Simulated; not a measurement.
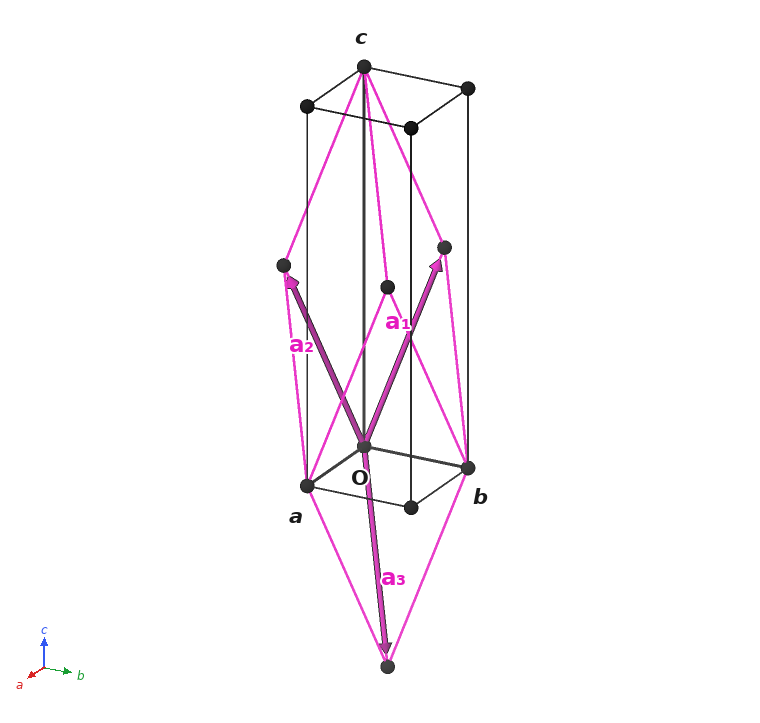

The conventional cell (thin) and a primitive cell (coloured, vectors a₁, a₂, a₃), with the lattice points alone. Crystal: Zr2Cu, coordinates from a relaxation with DFT PBE, scalar-relativistic, plane waves, PAW. Geometry calculated from the standardised cell; symmetry tolerance 0.002 Å.

a = 3.231 Å, b = 3.231 Å, c = 11.203 Å, α = 90.00°, β = 90.00°, γ = 90.00°.

Question: What is the centring, and how are the primitive vectors built?

Answer: I, body-centred tetragonal, with lattice points at (0, 0, 0), (1/2, 1/2, 1/2). a₁ = −1/2 a + 1/2 b + 1/2 c; a₂ = 1/2 a − 1/2 b + 1/2 c; a₃ = 1/2 a + 1/2 b − 1/2 c.

Question: Give the primitive cell's size and content.

Answer: Edges 6.050, 6.050, 6.050 Å; angles 149.02°, 149.02°, 44.38°; volume 58.47 Å³, 1/2 of the conventional cell; 3 of its 6 atoms.

A run of the PBE cell relaxation behind this (3 atoms in its input) took 3.6 min on one thread of Arm Neoverse V2, with a peak memory of 0.81 GiB. The host was shared, so the time is rough. The program was a development build.
